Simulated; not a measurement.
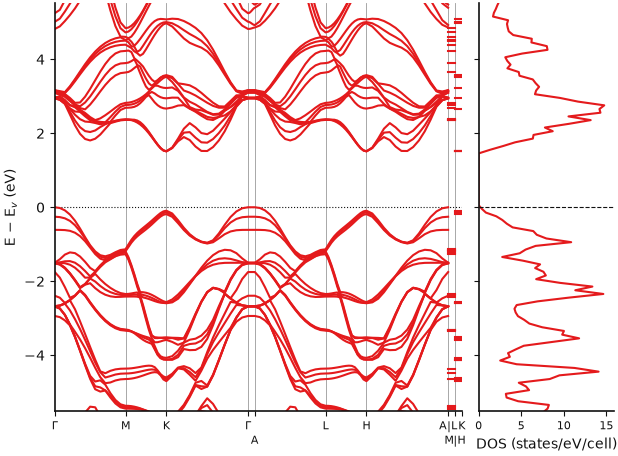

Band structure and density of states. Energies are counted from the top of the valence band.

Q: Which of these calculations gave it?
A. SiNi, space group Pnma (No. 62), 8 atoms in the cell; r2SCAN
B. WSe₂, space group P-6m2 (No. 187), 9 atoms in the cell; r2SCAN
C. CsO₂, space group I4/mmm, 3 atoms in the cell; r2SCAN
D. TiCo₃, space group Pm-3m (No. 221), 4 atoms in the cell; PBEsol

A: B. The material is gapped. The gap along this path is 1.51 eV and indirect, from the valence-band top at Γ to the conduction-band bottom at K; the smallest direct gap is 1.60 eV, at K. The top valence level at Γ is a single band, not degenerate (spin aside). The top valence band spans 1.3 eV and the lowest conduction band 1.4 eV. A hexagonal (primitive) lattice: the path Γ–M–K–Γ–A–L–H–A|L–M|H–K runs through the special points of its Brillouin zone.

Level of theory: DFT r2SCAN, scalar-relativistic, plane waves, PAW, no spin polarisation, 12×12×1 k mesh, 500 eV cutoff, Gaussian smearing of 0.02 eV.

Spin-orbit coupling is left out, which matters for W.

Cost: 4 timed runs behind this (inputs of 3 to 9 atoms) took 66 s to 13 min of wall time each, on 1 to 2 threads of Intel Xeon Platinum 8375C (Ice Lake) or Intel Xeon at 2.5 GHz (Skylake/Cascade Lake). The hosts were shared, so the times are rough. The program was a development build.
